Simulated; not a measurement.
# Fermi surface of BaAlSi in space group P-6m2

Input

```yaml
crystal:
  lattice:
    - [4.30761442, 0.0, 0.0]
    - [-2.15380721, 3.73050352, 0.0]
    - [0.0, 0.0, 5.22585497]
  atoms:
    - { symbol: Ba, position: [0.0, 0.0, 0.0] }
    - { symbol: Al, position: [0.66666667, 0.33333333, 0.5] }
    - { symbol: Si, position: [0.33333333, 0.66666667, 0.5] }
basis:
  ecutwfc: 500
kpoints:
  mp_grid: { grid: [12, 12, 8] }
hamiltonian:
  xc: r2scan
scf:
  occupations: { method: gaussian, width: 0.05 }
output:
  forces: true
  eigenvalues: true
  eigenstates:
    nscf_kmesh: { grid: [30, 30, 22] }
    top_band: c6
    de_dk: true
    localisation: true
  stress: true
checkpoint:
  write: ck
  compress: false
  write_wavefunctions: false
  write_every: 100000
```

Run with:

```sh
dft run input.yaml --threads 1 --pin off --max-ram 3072MiB --backend cpu --events-out ev --progress --plain --runs-dir out
```

The calculation used DFT r2SCAN, scalar-relativistic, plane waves, PAW; levels and slopes on a dense k mesh at the converged density. No spin polarisation. Mesh 30×30×22, interpolated with the band slopes. Unrelaxed database geometry. The cell comes from a database of computed structures, not from a measurement.

## 1. The sheets

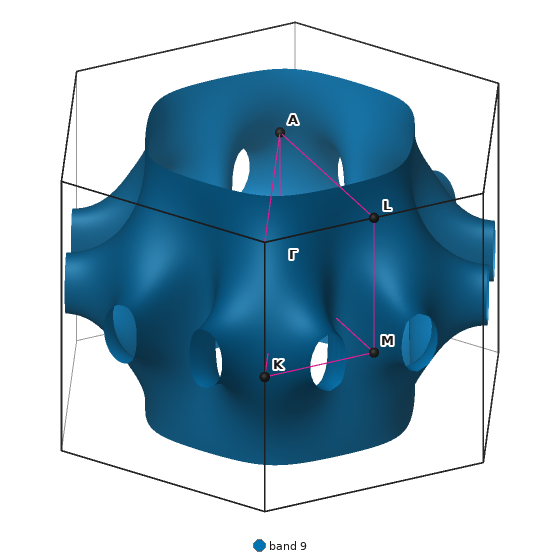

The figure shows the computed Fermi surface of this crystal. One band crosses. The brighter face of a sheet looks towards empty states.

Q: What does each sheet look like, and where are the electron and hole pockets?

A: One band crosses the Fermi level; this is a three-dimensional metal.

Band 9: one electron pocket centred at Γ (0.59 % of the zone) and an open network that joins neighbouring zones in all directions (the band is filled at Γ, K, H, M and L and empty at A).

Q: How large are the density of states and the plasma frequency?

A: The density of states at the Fermi level is 1.4 states/eV per primitive cell. The intraband plasma frequencies along the cartesian axes x, y and z of the cell as given are 3.7, 3.7 and 2.3 eV.

## 2. Cuts and bands

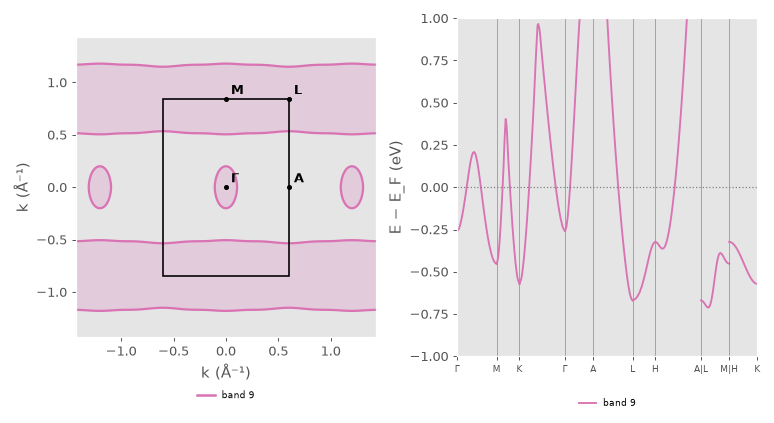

This crystal: cut through the Fermi surface in the plane through Γ, A and M, filled states shaded, and the bands that cross the Fermi level.

Q: For each band, read its level at the labelled points (eV from the Fermi level).

A:
```json
{"band": "band 9", "Γ": "−0.26", "A": "above", "K": "−0.57", "H": "−0.32", "M": "−0.45", "L": "−0.67"}
```

Negative values are filled states; "above" and "below" lie outside the plotted window.

## 3. Weight on the atoms

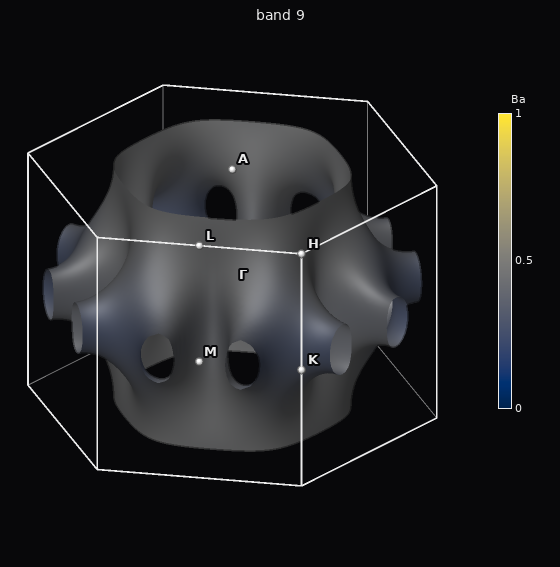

Fermi surface of this crystal, coloured by the weight of the states on Ba (Voronoi cells).

Q: On which elements do the states at the Fermi level lie?

A: Band 9: Ba (44 %), Al (33 %) and Si (23 %).

## 4. Quantum oscillations

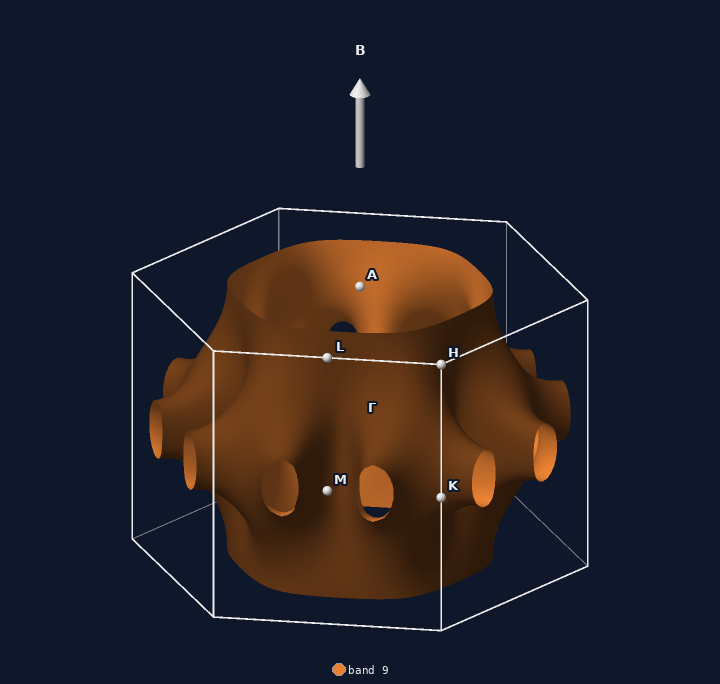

A band of this crystal with a closed pocket at the Fermi level (other bands may have more); the arrow B points along [001]. One band crosses. The brighter face of a sheet looks towards empty states. Conventional cell: a = 4.31 Å, b = 4.31 Å, c = 5.23 Å, α = 90.00°, β = 90.00°, γ = 120.00°.

Q: Estimate the largest cross-section normal to [001], and the quantum-oscillation frequency for a field along [001], of the pocket of band 9 at Γ.

A: The electron pocket of band 9 at Γ: about 0.12 Å⁻², so F = ħA/2πe ≈ 1.3 kT; it holds 0.012 electrons per cell.

Spin-orbit coupling is left out; with Ba it can split, shift or remove sheets. Necks and pockets thinner than about two mesh steps aren't resolved, so separate pockets may in truth be joined.

Time for the whole run: 4.7 min on 1 thread of Arm Neoverse V1 (shared host), peak memory 1.2 GiB.
